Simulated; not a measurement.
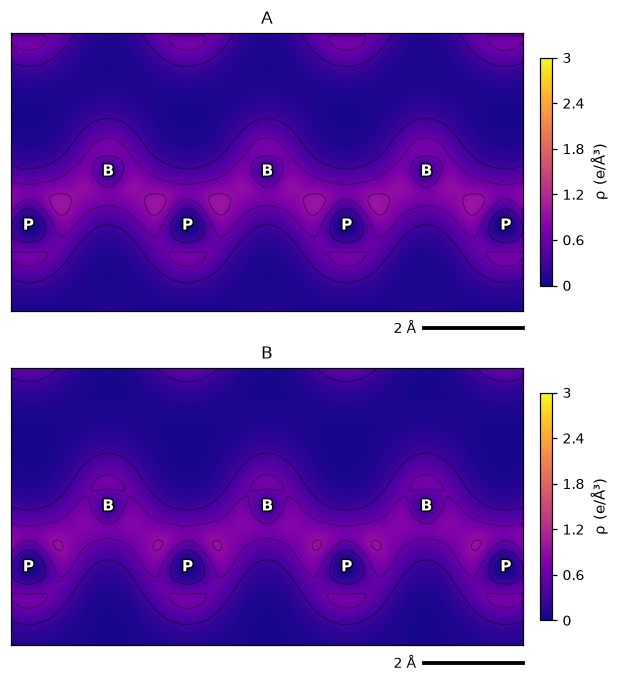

BP. The valence pseudo-density of two cells that differ in size and shape, on the (11̄0) plane of each (indices in the axes of the calculation cell), at one length scale and on one colour scale: B has 12.6 Å³ an atom and A 11.2.

Level of theory: DFT PBEsol, scalar-relativistic, plane waves, PAW.

The density is the valence pseudo-density of a PAW calculation; it isn't the true density close to the nuclei.

The larger cell:

```cif
data_structure
_symmetry_space_group_name_H-M 'P 1'
_symmetry_Int_Tables_number 1
_cell_length_a 3.3397
_cell_length_b 3.3397
_cell_length_c 3.2089
_cell_angle_alpha 61.288
_cell_angle_beta 61.288
_cell_angle_gamma 57.425
_cell_volume 25.23
loop_
_atom_site_label
_atom_site_type_symbol
_atom_site_fract_x
_atom_site_fract_y
_atom_site_fract_z
_atom_site_occupancy
B1 B 0.00000 0.00000 0.00000 1
P1 P 0.75000 0.75000 0.75000 1
```

The smaller cell: a = 3.145 Å, b = 3.145 Å, c = 3.209 Å, α = 59.33°, β = 59.33°, γ = 61.34°.

Question: What changes from the larger cell to the smaller?

Answer: From the larger cell to the smaller, the shortest B–P contact goes from 2.02 to 1.94 Å, and the density at its midpoint from 0.82 to 0.92 e/Å³; the pressure goes from −13 to 5 GPa; the Kohn–Sham gap goes from 0.67 eV to 0.47 eV.

Of two timed runs behind this (PBEsol single point; inputs of 2 atoms), the shorter took 3.3 s of wall time and the longer 3.8 s, on one thread (processor not recorded). Launch command: `dft run input.yaml --threads 1 --pin off --max-ram 1228MiB --backend cpu --events-out ev --progress --plain --runs-dir out`. The program was a development build.
